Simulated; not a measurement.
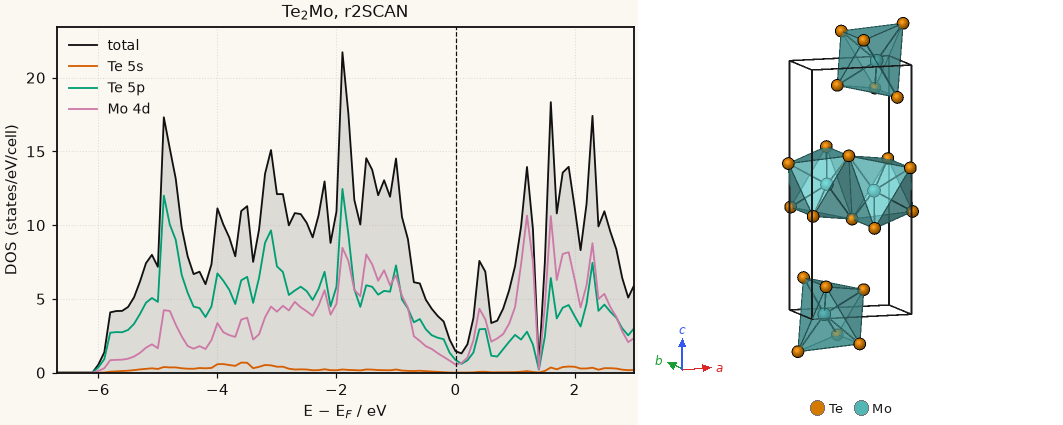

Describe the figure.

Density of states of Te2Mo, space group P2_1/m, 12 atoms in the cell, beside the structure. Computed with an electronic-structure code: DFT r2SCAN, scalar-relativistic, plane waves, PAW, no spin polarisation, 6×10×4 k mesh, 500 eV cutoff, Gaussian smearing of 0.1 eV. Energies are counted from the Fermi level. The partial curves are projected on Löwdin-orthogonalised atomic shells.

It is a metal. The density of states at the Fermi level isn't well fixed here: it changes fast, and within 0.3 eV it runs from 1.3 to 3.8 per eV and cell. By projected weight, the states within 0.3 eV of the Fermi level are Te 5p (60 %) and Mo 4d (40 %).

The r2SCAN single point behind this (12 atoms in its input) took 5.4 min on 2 threads of Intel Xeon 6975P-C (Granite Rapids), with a peak memory of 4.3 GiB. The host was shared with other jobs. The program was a development build.
